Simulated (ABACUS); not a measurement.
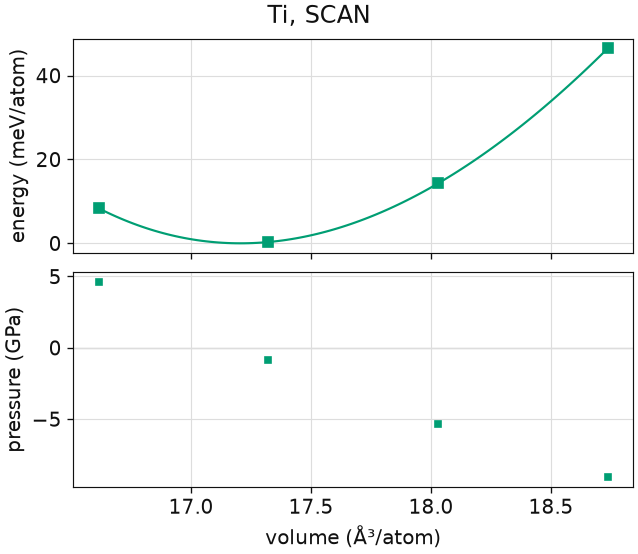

Plotted: energy and pressure against volume for Ti, space group Im-3m (No. 229).

Cell as given: a = 2.842 Å, b = 2.842 Å, c = 2.842 Å, α = 109.47°, β = 109.47°, γ = 109.47°; 1 atom.

Calculation (ABACUS 3.10.1): DFT in plane waves or numerical atomic orbitals with pseudopotentials, no spin polarisation; energies at scaled volumes of the given cell, shape and fractions fixed, counted from the fit's minimum, third-order Birch-Murnaghan fit. Level: SCAN.

k mesh 7×7×7; occupations Fermi–Dirac; smearing width 0.05 eV; potentials SG15 ONCV 1.2 PBE; wave cutoff 1320 eV; density cutoff 5279 eV; program settings basis pw.

> Give the fitted equation-of-state parameters.

A third-order Birch–Murnaghan fit gives V0 = 17.21 Å³/atom, B0 = 125 GPa and B′ = 3.7.

> How does the pressure vary with volume?

It falls from 4.60 GPa at volume 16.62 Å³/atom to −9.07 GPa at 18.74 Å³/atom, and changes sign near 17.21 Å³/atom.

Limits of the calculation: coarse k mesh.

Time and hardware: 5 timed runs behind this (SCAN equation of state) needed 5.9 to 27 s of wall time each (median 7.1 s), on 4 MPI ranks of Intel Xeon Platinum 8559C (Emerald Rapids). Launch command: `OMP_NUM_THREADS=1 mpirun -np 4 abacus > log`. The hosts were shared with other jobs.
